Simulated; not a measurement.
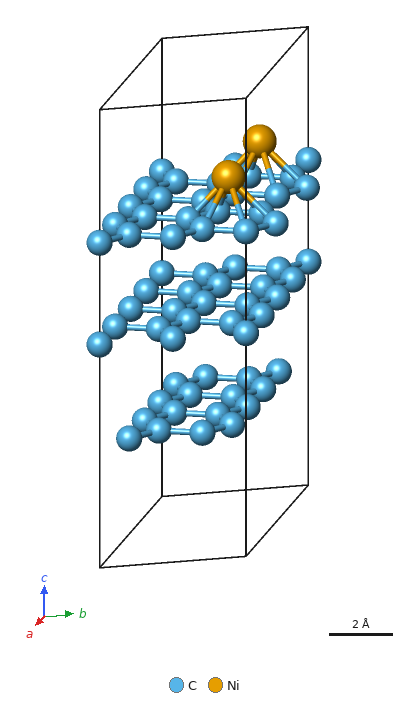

**Figure 1.** The structure (ball-and-stick view of the 2 × 1 repeat of the cell, with the vacuum cut short, seen slightly off an axis; bonded neighbours outside the cell are drawn too). An atom can appear more than once, as a periodic image. Near neighbours in the periodic cell (some may lie outside the picture): C has 3 C at 1.42 Å; C has 3 C at 1.42 Å and 1 Ni at 1.74 to 2.25 Å; Ni has 6 C at 1.74 to 2.25 Å.

**NiC24: single-point calculation (part 1 of 2)**

NiC24 (slab, 25 atoms in the cell), computed with DFT PBE+D3(BJ), scalar-relativistic, plane waves, PAW, spin-polarised.

The structure derives from an entry of the Crystallography Open Database. It belongs to a series of runs on one base structure; here: Ni lifted by -0.30 A from its best place. Figures and captions count atoms from 1; the log counts them from 0 in places.

Input:
```yaml
crystal:
  lattice:
    - [4.9300990165, 0.0, 0.0]
    - [-2.4650495082, 4.2695909914, 0.0]
    - [0.0, 0.0, 25.69871234]
  atoms:
    - { symbol: C, position: [0.8333333333, 0.6666666667, 0.3307558716] }
    - { symbol: C, position: [0.8333333333, 0.1666666667, 0.3307558716] }
    - { symbol: C, position: [0.3333333333, 0.6666666667, 0.3307558716] }
    - { symbol: C, position: [0.3333333333, 0.1666666667, 0.3307558716] }
    - { symbol: C, position: [0.6666666667, 0.3333333334, 0.330818521] }
    - { symbol: C, position: [0.6666666667, 0.8333333334, 0.330818521] }
    - { symbol: C, position: [0.1666666667, 0.3333333334, 0.330818521] }
    - { symbol: C, position: [0.1666666667, 0.8333333334, 0.330818521] }
    - { symbol: C, position: [0.1666666667, 0.8333333334, 0.4610562199] }
    - { symbol: C, position: [0.1666666667, 0.3333333334, 0.4610562199] }
    - { symbol: C, position: [0.6666666667, 0.8333333334, 0.4610562199] }
    - { symbol: C, position: [0.6666666667, 0.3333333334, 0.4610562199] }
    - { symbol: C, position: [0.0, 0.5, 0.4611188691] }
    - { symbol: C, position: [0.0, 0.0, 0.4611188691] }
    - { symbol: C, position: [0.5, 0.5, 0.4611188691] }
    - { symbol: C, position: [0.5, 0.0, 0.4611188691] }
    - { symbol: C, position: [0.5, 0.0, 0.5913565681] }
    - { symbol: C, position: [0.5, 0.5, 0.5913565681] }
    - { symbol: C, position: [0.0, 0.0, 0.5913565681] }
    - { symbol: C, position: [0.0, 0.5, 0.5913565681] }
    - { symbol: C, position: [0.3333333333, 0.6666666667, 0.5914192174] }
    - { symbol: C, position: [0.3333333333, 0.1666666667, 0.5914192174] }
    - { symbol: C, position: [0.8333333333, 0.6666666667, 0.5914192174] }
    - { symbol: C, position: [0.8333333333, 0.1666666667, 0.5914192174] }
    - { symbol: Ni, position: [0.5833333333, 0.7916666667, 0.6448684156], spin: 2.0 }
basis:
  ecutwfc: 420
kpoints:
  mp_grid: { grid: [6, 6, 1] }
hamiltonian:
  xc: pbe
  dispersion: d3bj
scf:
  occupations: { method: gaussian, width: 0.05 }
output:
  forces: true
  stress: true
  eigenvalues: true
  populations: true
  write_density: true
  write_potential: true
  elf: true
  volumetric_format: npy
magnetization:
  spin_polarized: true
efield:
  axis: 3
  dipole_correction: true
  ramp_width: 0.04
```

Launched with:
```bash
dft run input.yaml --threads 4 --pin off --max-ram 10240MiB --backend cpu --events-out ev --progress --plain --runs-dir out
```

Log:
```
Engine: dft, aarch64-unknown-linux-gnu
Pseudopotentials: kind: paw
Pseudopotential: C, paw, valence charge 4, recommended cutoff 420 eV (normal), C.paw
Pseudopotential: Ni, paw, valence charge 18, recommended cutoff 420 eV (normal), Ni.paw
Functional definition: PBE
  parameter kappa = 0.804
  parameter beta = 0.06672455060314922
  exchange = pbe_x(kappa = kappa, mu = beta*pi^2/3)
  correlation = pbe_c(beta = beta)
Crystal: 25 atoms, lattice volume = 540.945 Å³
Basis set: ecut = 420 eV, 10543 PW (Γ), exchange–correlation on 72×72×360 points (8 copies of the dense FFT grid, shifted against one another)
Bands: 83, of which v1, the nominal top of the filled ones, is band 57 counted from 1 (56 counted from 0)
Symmetry: 2 space group operations
k-points: 13 of 36 (time reversal used)
Non-local potential: C, projectors of the file, l = 0: 2, l = 1: 2, l = 2: 1
Non-local potential: Ni, projectors of the file, l = 0: 3, l = 1: 2, l = 2: 3, l = 3: 1
PAW form: soft (Blöchl's): semilocal exchange-correlation on the pseudo side does not see the compensation charge
PAW one-centre angular grid: C, 110 points (default); XC on 64 Gauss nodes
PAW one-centre angular grid: Ni, 590 points (default); XC on 64 Gauss nodes
Starting moments: Σ|m| = 2 μB on 1 of 25 sites
Initial wavefunctions: pseudopotential atomic-orbital guess
Functional: x = pbe(κ = 0.804, μ = 0.2195149727645171), c = pbe(β = 0.06672455060314922)
SCF iter   1: F=—  HF=-11874.431958 eV  |F-HF|=—  |Δ(HF+E_count)|=         —  Δρ=5.05e-2 (↑5.05e-2 ↓4.32e-2)  dr2=5.21e1  dr2_m=1.84e0  M=0.792 μB ∫|m|=1.218 μB  β_m=0.50  ethr=3.10e-3  p=-0.000 e·Å  D=-4.03e-7 V/Å  ΔV_dip=0.00 eV  dr2_dipole=4.48e0  V_vac-E_F(+/−)=7.11/7.11 eV  ⟨swp⟩=8.7  Hψ=11106  notcnv=0  defer=186
Mixer restart at iter 1: flushing history
efield: sawtooth ramp at fractional position 0.9678 (placed from the atoms, in the widest stretch of the axis that holds none; the zero of the levels goes with the place), width 0.0400; the density the first Hamiltonian is built on has a dipole p = -0.000 e·Å; the dipole correction subtracts the counter field D = -4.03e-7 V/Å, which shifts the + side's vacuum level by +0.00 eV against the − side's; the planar-averaged density in the ramp window peaks in size at 2.5e-6 e/Å³
preconditioner: auto → LDOS  [metal: Δε(μ)=0.016 eV  Ē_g=15.440 eV  σ=0.050 eV  W_gap=0.17  n_scr=94 (ndim 8)  ℏωp=16.4 eV  f_vac=0.559  D(μ)=13.78/eV (n_scr^D=94)]
spin=Collinear: LDOS preconditioning applied to the charge; magnetization (m = ρ↑ − ρ↓) channel mixes plain (no charge-response kernel on spin).
SCF iter   2: F=—  HF=-11866.691732 eV  |F-HF|=—  |Δ(HF+E_count)|=    7.74e0  Δρ=3.79e-2 (↑3.79e-2 ↓3.02e-2)  dr2=2.30e1  dr2_m=1.66e0  M=0.401 μB ∫|m|=0.787 μB  β_m=0.65  ethr=3.10e-3  p=0.067 e·Å  D=2.24e-2 V/Å  ΔV_dip=-0.57 eV  dr2_dipole=1.33e0  V_vac-E_F(+/−)=5.43/6.01 eV  ⟨swp⟩=3.4  Hψ=4116  notcnv=0  defer=479
density mixer auto → msr1: a metal under ldos (density of states about μ 0.53 of a free-electron gas's, 94 screened modes)
SCF iter   3: F=—  HF=-11861.074306 eV  |F-HF|=—  |Δ(HF+E_count)|=    5.62e0  Δρ=5.68e-3 (↑5.68e-3 ↓5.50e-3)  dr2=6.88e-1  dr2_m=1.11e-2  M=0.039 μB ∫|m|=0.140 μB  β_m=0.69  ethr=3.10e-3  p=0.132 e·Å  D=4.40e-2 V/Å  ΔV_dip=-1.13 eV  dr2_dipole=1.22e-1  V_vac-E_F(+/−)=2.76/3.90 eV  ⟨swp⟩=4.9  Hψ=4493  notcnv=0  defer=483
SCF iter   4: F=—  HF=-11861.208738 eV  |F-HF|=—  |Δ(HF+E_count)|=   1.34e-1  Δρ=2.81e-3 (↑2.81e-3 ↓1.94e-3)  dr2=2.14e-1  dr2_m=5.44e-3  M=0.000 μB ∫|m|=0.058 μB  β_m=0.79  ethr=6.04e-4  p=0.142 e·Å  D=4.74e-2 V/Å  ΔV_dip=-1.22 eV  dr2_dipole=7.03e-2  V_vac-E_F(+/−)=2.81/4.03 eV  ⟨swp⟩=3.2  Hψ=3498  notcnv=0  defer=514
SCF iter   5: F=—  HF=-11861.221021 eV  |F-HF|=—  |Δ(HF+E_count)|=   1.23e-2  Δρ=1.50e-3 (↑1.50e-3 ↓1.37e-3)  dr2=1.13e-1  dr2_m=7.16e-4  M=-0.001 μB ∫|m|=0.016 μB  β_m=0.71  ethr=1.87e-4  p=0.187 e·Å  D=6.26e-2 V/Å  ΔV_dip=-1.61 eV  dr2_dipole=2.66e-2  V_vac-E_F(+/−)=2.65/4.26 eV  ⟨swp⟩=2.5  Hψ=3273  notcnv=0  defer=514
SCF iter   6: F=—  HF=-11861.211795 eV  |F-HF|=—  |Δ(HF+E_count)|=   9.23e-3  Δρ=1.62e-3 (↑8.31e-4 ↓1.62e-3)  dr2=2.81e-2  dr2_m=1.90e-3  M=-0.000 μB ∫|m|=0.009 μB  β_m=0.58  ethr=9.94e-5  p=0.198 e·Å  D=6.62e-2 V/Å  ΔV_dip=-1.70 eV  dr2_dipole=1.15e-3  V_vac-E_F(+/−)=2.56/4.26 eV  ⟨swp⟩=2.6  Hψ=3698  notcnv=0  defer=516
SCF iter   7: F=—  HF=-11861.208783 eV  |F-HF|=—  |Δ(HF+E_count)|=   3.01e-3  Δρ=4.03e-4 (↑3.95e-4 ↓4.03e-4)  dr2=3.17e-3  dr2_m=5.42e-4  M=-0.000 μB ∫|m|=0.006 μB  β_m=0.75  ethr=2.46e-5  p=0.193 e·Å  D=6.47e-2 V/Å  ΔV_dip=-1.66 eV  dr2_dipole=4.41e-4  V_vac-E_F(+/−)=2.62/4.28 eV  ⟨swp⟩=2.2  Hψ=3163  notcnv=0  defer=516
SCF iter   8: F=—  HF=-11861.209560 eV  |F-HF|=—  |Δ(HF+E_count)|=   7.77e-4  Δρ=3.86e-4 (↑3.20e-4 ↓3.86e-4)  dr2=2.44e-3  dr2_m=6.62e-6  M=-0.000 μB ∫|m|=0.003 μB  β_m=0.69  ethr=2.78e-6  p=0.183 e·Å  D=6.11e-2 V/Å  ΔV_dip=-1.57 eV  dr2_dipole=5.89e-5  V_vac-E_F(+/−)=2.70/4.27 eV  ⟨swp⟩=2.0  Hψ=2931  notcnv=0  defer=516
SCF iter   9: F=—  HF=-11861.209414 eV  |F-HF|=—  |Δ(HF+E_count)|=   1.46e-4  Δρ=1.49e-4 (↑6.23e-5 ↓1.49e-4)  dr2=2.36e-4  dr2_m=2.20e-5  M=0.000 μB ∫|m|=0.002 μB  β_m=0.73  ethr=2.14e-6  p=0.178 e·Å  D=5.96e-2 V/Å  ΔV_dip=-1.53 eV  dr2_dipole=3.29e-5  V_vac-E_F(+/−)=2.74/4.27 eV  ⟨swp⟩=2.0  Hψ=2706  notcnv=0  defer=516
SCF iter  10: F=—  HF=-11861.209461 eV  |F-HF|=—  |Δ(HF+E_count)|=   4.70e-5  Δρ=5.65e-5 (↑5.65e-5 ↓5.41e-5)  dr2=1.53e-4  dr2_m=7.27e-8  M=0.000 μB ∫|m|=0.001 μB  β_m=0.63  ethr=2.07e-7  p=0.179 e·Å  D=5.98e-2 V/Å  ΔV_dip=-1.54 eV  dr2_dipole=7.48e-5  V_vac-E_F(+/−)=2.74/4.27 eV  ⟨swp⟩=2.2  Hψ=3294  notcnv=0  defer=513
SCF iter  11: F=—  HF=-11861.209450 eV  |F-HF|=—  |Δ(HF+E_count)|=   1.12e-5  Δρ=1.98e-5 (↑1.94e-5 ↓1.98e-5)  dr2=5.96e-5  dr2_m=1.13e-8  M=0.000 μB ∫|m|=0.001 μB  β_m=0.67  ethr=1.34e-7  p=0.177 e·Å  D=5.94e-2 V/Å  ΔV_dip=-1.53 eV  dr2_dipole=4.08e-5  V_vac-E_F(+/−)=2.75/4.27 eV  ⟨swp⟩=1.7  Hψ=2180  notcnv=0  defer=513
SCF iter  12: F=—  HF=-11861.209446 eV  |F-HF|=—  |Δ(HF+E_count)|=   3.74e-6  Δρ=1.02e-5 (↑1.02e-5 ↓1.00e-5)  dr2=1.24e-5  dr2_m=1.68e-8  M=0.000 μB ∫|m|=0.000 μB  β_m=0.57  ethr=5.23e-8  p=0.176 e·Å  D=5.90e-2 V/Å  ΔV_dip=-1.52 eV  dr2_dipole=6.79e-6  V_vac-E_F(+/−)=2.76/4.27 eV  ⟨swp⟩=1.9  Hψ=2246  notcnv=0  defer=513
SCF iter  13: F=—  HF=-11861.209445 eV  |F-HF|=—  |Δ(HF+E_count)|=   1.38e-6  Δρ=3.00e-6 (↑3.00e-6 ↓2.73e-6)  dr2=2.27e-7  dr2_m=9.25e-9  M=0.000 μB ∫|m|=0.000 μB  β_m=0.55  ethr=1.09e-8  p=0.176 e·Å  D=5.88e-2 V/Å  ΔV_dip=-1.51 eV  dr2_dipole=5.21e-8  V_vac-E_F(+/−)=2.76/4.27 eV  ⟨swp⟩=2.0  Hψ=2614  notcnv=0  defer=513
SCF iter  14: F=—  HF=-11861.209445 eV  |F-HF|=—  |Δ(HF+E_count)|=   1.77e-7  Δρ=1.48e-6 (↑1.48e-6 ↓1.11e-6)  dr2=2.35e-8  dr2_m=3.36e-9  M=0.000 μB ∫|m|=0.000 μB  β_m=0.60  ethr=1.99e-10  p=0.176 e·Å  D=5.88e-2 V/Å  ΔV_dip=-1.51 eV  dr2_dipole=2.69e-9  V_vac-E_F(+/−)=2.76/4.27 eV  ⟨swp⟩=2.0  Hψ=3275  notcnv=0  defer=513
SCF iter  15: F=—  HF=-11861.209445 eV  |F-HF|=—  |Δ(HF+E_count)|=   1.11e-7  Δρ=8.83e-7 (↑8.83e-7 ↓4.85e-7)  dr2=9.79e-9  dr2_m=8.59e-10  M=0.000 μB ∫|m|=0.000 μB  β_m=0.56  ethr=2.06e-11  p=0.176 e·Å  D=5.88e-2 V/Å  ΔV_dip=-1.51 eV  dr2_dipole=1.96e-10  V_vac-E_F(+/−)=2.76/4.27 eV  ⟨swp⟩=2.0  Hψ=3124  notcnv=0  defer=513
SCF iter  16: F=—  HF=-11861.209445 eV  |F-HF|=—  |Δ(HF+E_count)|=   1.58e-8  Δρ=7.20e-7 (↑4.59e-7 ↓7.20e-7)  dr2=5.91e-9  dr2_m=2.16e-10  M=0.000 μB ∫|m|=0.000 μB  β_m=0.52  ethr=8.59e-12  p=0.176 e·Å  D=5.88e-2 V/Å  ΔV_dip=-1.51 eV  dr2_dipole=1.18e-10  V_vac-E_F(+/−)=2.76/4.27 eV  ⟨swp⟩=38.9  Hψ=27320  notcnv=0
SCF iter  17: F=-11861.209445 eV  HF=-11861.209445 eV  |F-HF|=2.93e-10  |Δ(HF+E_count)|=  7.49e-10  Δρ=2.51e-7 (↑1.82e-7 ↓2.51e-7)  dr2=6.21e-10  dr2_m=1.03e-10  M=0.000 μB ∫|m|=0.000 μB  ethr=5.18e-12  p=0.176 e·Å  D=5.88e-2 V/Å  ΔV_dip=-1.51 eV  dr2_dipole=1.85e-11  V_vac-E_F(+/−)=2.76/4.27 eV  ⟨swp⟩=9.2  Hψ=11379  notcnv=0
SCF 1 converged in 17 iterations: F = -11861.209445 eV  dr2 = 6.21e-10
  greatest PAW one-centre occupation: 1.003 electrons in one spin orbital (limit 2), on the Ni atom at site 24 (counted from 0), in its partial waves of l = 1
```

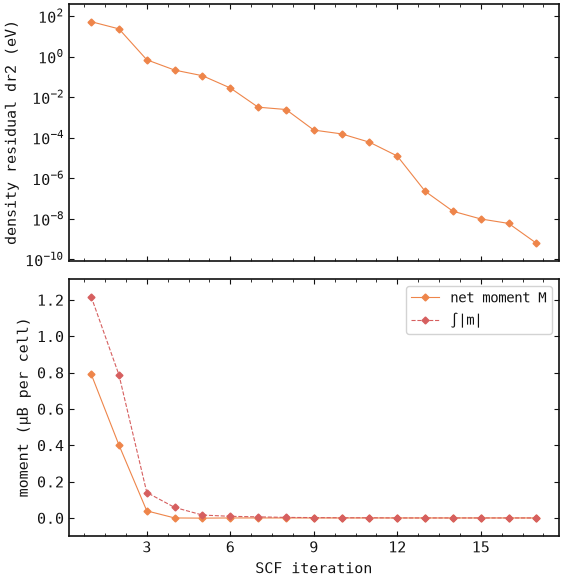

**Figure 2.** Convergence of the self-consistent field: density residual dr2 and magnetic moment against the SCF iteration. The residual falls at every step. The net moment goes from 0.8 to 0.0 μB per cell, and ∫|m| falls to zero.

```
WARN: the starting moments were not kept: the SCF closed with an absolute magnetisation of 1.4e-4 μB, where they sum to 2 μB in size (1 site). That is at most 0.1 of that sum. Measured as dr2_m measures the in/out step, that magnetisation stands 2.3e-9 eV from none, at or under the dr2_threshold of 1.0e-7 eV: it is no larger than a step whose dr2_m would equal this threshold. The system may hold no moment; this SCF shows only that its start led to no more than that. To try another start: raise the starting moments (crystal.atoms[].spin, magnetization.per_species, magnetization.initial_magnetization, or on a non-collinear deck that types none of these the spinor_matrix: blocks that start its atoms; where the total moment is fixed, keep their sum and leave initial_magnetization as it is; typed ones take the place of any that the run laid by itself, positive ones on a crystal's lanthanoids without a Hubbard term where scf.initial_density.shell_occupations: [] is typed) or, if the notice of its spin-set hold's release reads "site moments contracting" or "site moments show no strong build", lengthen the hold (scf.mixing.spin_hold: { on: { confirm: 4 } }). Each may lead to a state that holds a moment. A second SCF, from the converged charge density, with the starting moments and any scf.initial_density.shell_occupations laid on it anew, would have followed, and was not run: the deck does not ask for one (magnetization.retry_lost_moments is false, the default). To let it run, set magnetization.retry_lost_moments: true and run the deck again, where that key's refused combinations let it; where memory then withholds it, that run's warning says so.
WARN: The output density's exchange-correlation potential varies sharply where the density is thin. Do not read a vacuum level from v_tot or v_xc, or from such a field of the output density. On a cell that repeats whose density bears no net charge and no dipole along the vacuum's axis use v_es (v_loc + v_h of the components); under efield.dipole_correction with no amplitude use v_es + v_field, which holds any external_charges[].barrier, or the levels of the report's work_function block, which leave it out; under a non-zero efield.amplitude the vacuum is tilted and has no level; on a cell that repeats and bears such a dipole with no correction it is tilted too, and efield.dipole_correction with no amplitude gives each side of its ramp a level where efield: is served; in a cell that repeats whose density bears a net charge (total_charge, or a fill off its count) it is curved and has none; of a slab under crystal.periodic whose density bears no net charge use v_es, which has a level on each side, short of where the two are joined; of another it falls or rises all the way out and has none; of a slab beside external_charges read slab_vacuum_level instead, which it has where they leave it neutral. The grid or the basis barely resolves most such structure, and the values can differ between equally converged runs; as a rule a tighter scf.convergence.dr2_threshold does not remove it. Where the density itself ripples (under the LDA too) a higher basis.ecutwfc lessens it. The files hold the spikes' plane waves up to the density's cutoff. Files: v_tot_of_output_density and the like, and their columns of v_z.tsv (output.write_potential); v_xc_of_output_density and the like, and their columns of v_comp_z.tsv (output.write_potential_components). Measured: with its Gaussian average of σ = 0.25 Å subtracted twice, the exchange-correlation potential is over 0.1 eV at 200 of the grid points where the equally averaged density (valence and model cores) is under 1e-3 e/Å³, and 0.189 eV at the most among them, at an averaged density of 8.4e-8 e/Å³. The input density's (outcome.potential() and, of a run that writes arrays, v_tot and v_xc) is over 0.1 eV, so measured, at 124 points of its own thin density, 0.167 eV at the most. See output.write_potential in the manual, Limitations
SCF converged after 17 iterations
Magnetization: 0.0001 μB (57.0000 up, 57.0000 down)
Absolute magnetization: 0.0001 μB (∫|ρ↑−ρ↓|, with the PAW one-centre terms)
Spin contamination: 0.0000 ħ² per cell (⟨S²⟩ above its minimum at these occupations)
```

Run time: the PBE+D3(BJ) single point behind this (25 atoms in its input) needed 66 s (wall time) on 4 threads of Arm Neoverse V2, with a peak memory of 1.7 GiB. The host was shared with other jobs. The program was a development build.
